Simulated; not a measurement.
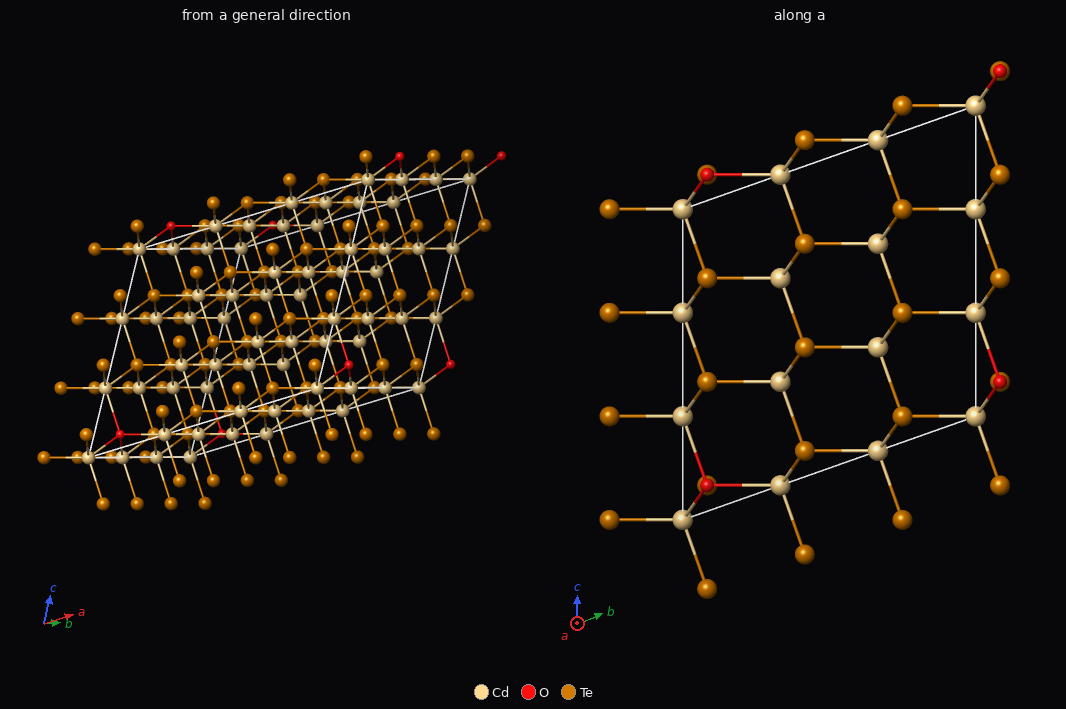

Crystal structure, ball-and-stick style, seen from a general direction and along the a axis. The edges of the simulation cell are marked. Some atoms of the next cells are drawn as well.

The composition is Cd27Te26O.

Question: To which atoms is each O bonded?

Answer: Each O has four Cd in a tetrahedral arrangement.

Question: How many neighbours does Te have, and of what kind?

Answer: Four Cd in a tetrahedral arrangement.

Question: What is the topology of the bonding, in broad terms?

Answer: The bonds build a three-dimensional framework.

The structure comes from a structure as deposited in the Crystallography Open Database, repeated into a supercell with a point defect put in. Earlier steps of the study may have refined or changed the cell and positions. It was the input of a calculation with the program.

At this level of theory the cell isn't at rest (force components up to 0.9 eV/Å), so its distances can differ from those at equilibrium, the more so the softer the solid.

Time and hardware: a run of the calculation behind this (54 atoms in its input) took 89 s (wall time) on 4 threads of Intel Xeon Platinum 8375C (Ice Lake), with a peak memory of 6 GiB. The host was shared, so the time is rough. The program was a development build.
